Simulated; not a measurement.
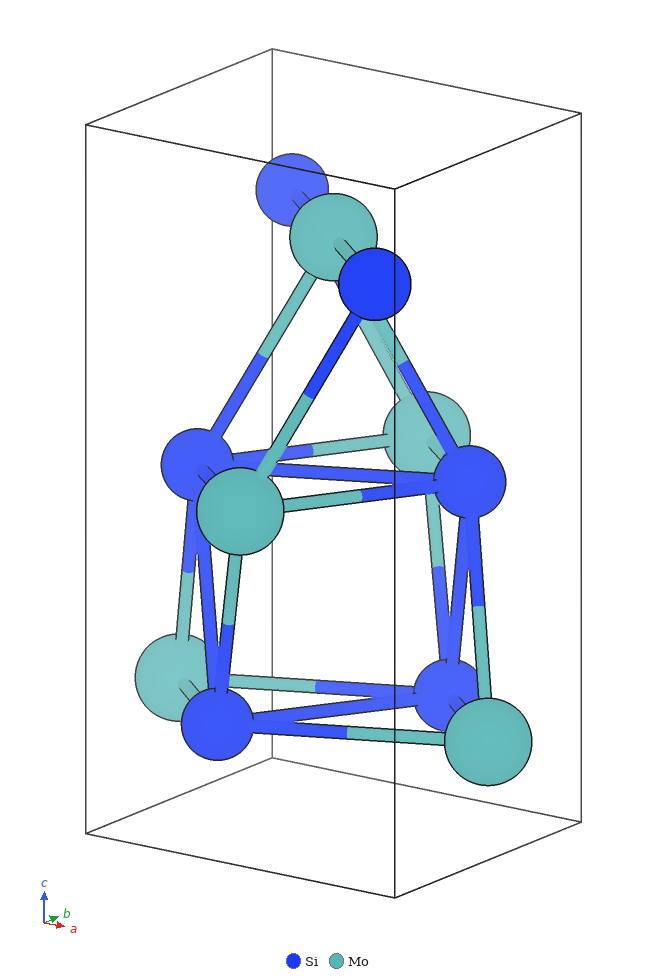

The structure above is drawn in ball-and-stick style and viewed slightly off an axis. The conventional unit cell is outlined; an atom on or near a face, edge or corner is repeated at each equivalent position.

Si2Mo, space group P6_222 (No. 180), a = 4.584 Å, b = 4.584 Å, c = 6.577 Å, α = 90.00°, β = 90.00°, γ = 120.00°. It derives from a structure listed in the Materials Project. Earlier steps of the study may have refined or changed the cell and positions. A calculation with the program used it as input.

This one geometry was computed with an electronic-structure code (DFT, plane waves, PAW) at four levels of theory: HSE06, r2SCAN, PBE with spin-orbit coupling and PBE. It was relaxed beforehand with r2SCAN.

> Which level gives the highest pressure at this volume, and what does that say about its equilibrium volume?

Highest: PBE with spin-orbit coupling (3.8 GPa) and PBE (3.8 GPa), which points to the largest equilibrium volume. Lowest, with the smallest volume: HSE06 (-2.2 GPa). Levels within 0.5 GPa of each other can't be told apart.

> How does the band gap change with the level of theory?

PBE with spin-orbit coupling: a gap of 0.05 eV, indirect; PBE: a gap of 0.05 eV, indirect; r2SCAN: a gap of 0.16 eV, indirect; HSE06: a gap of 0.54 eV, indirect.

> Collect the results in a table.

| level | cutoff (eV) | k-mesh of the run's cell | gap (eV) | pressure (GPa) |
| --- | --- | --- | --- | --- |
| HSE06 | 420 | 6×6×2 | 0.54 | -2.2 |
| r2SCAN | 500 | 6×6×4 | 0.16 | 0.0 |
| PBE with spin-orbit coupling | 420 | 6×6×4 | 0.05 | 3.8 |
| PBE | 420 | 6×6×4 | 0.05 | 3.8 |

Gaps are taken on the k-mesh, the band path or extra points of each run.

Cost: 4 timed runs behind this (inputs of 9 atoms) needed 22 s to 3.3 min of wall time each, on one thread of AMD EPYC 7R13 (Zen 3), plus one NVIDIA H100 GPU for 2 of the runs. Among them: r2SCAN single point, 22 s on one thread; PBE band structure, 27 s on one thread; HSE06 single point, 3.3 min on one NVIDIA H100 GPU, with one thread. Each time covers all that its run computed. The hosts were shared with other jobs. The program was a development build.
